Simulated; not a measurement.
```
CELL_PARAMETERS angstrom
2.45116 0.00000 0.00000
-1.22558 2.12277 0.00000
0.00000 0.00000 9.91224
ATOMIC_POSITIONS crystal
N 0.66667 0.33333 0.00057
N 0.33333 0.66667 0.33390
N 0.00000 0.00000 0.66724
B 0.00000 0.00000 0.00033
B 0.66667 0.33333 0.33366
B 0.33333 0.66667 0.66700
```

Space group R3m; a cell that goes back to a database of computed crystals (as listed there, or changed since), not necessarily the ambient phase; computed pressure about 16 GPa in this cell.

Method: Kohn-Sham DFT of a periodic cell, HSE06, built-in PAW.

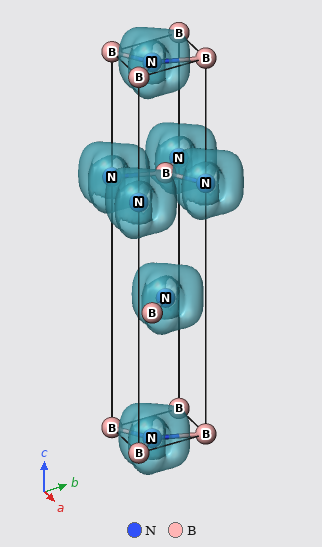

BN. Isosurface of the ELF at 0.75 (cyan), seen slightly off an axis. Only the valence region is drawn (cores and ρ < 0.01 e/Å³ removed). Sticks mark near contacts.

Core electrons are frozen (PAW), and the valence fields are smoothed inside the atomic spheres.

Describe the localisation domains.

Answer. The surface consists of three regions on N in which the atom's valence shell and bonds are merged, counted in one cell of 6 atoms. Any copies at cell faces, edges or corners count once. Profiles from the grid: B–N (1.42 Å): the ELF peaks at about 0.95 between the atoms, as expected for a polar covalent bond.

The HSE06 single point behind this (2 atoms in its input) needed 38 s (wall time) on one NVIDIA H100 GPU, with 2 threads of AMD EPYC 7R13 (Zen 3). The host was shared, so the time is rough. The program was a development build.
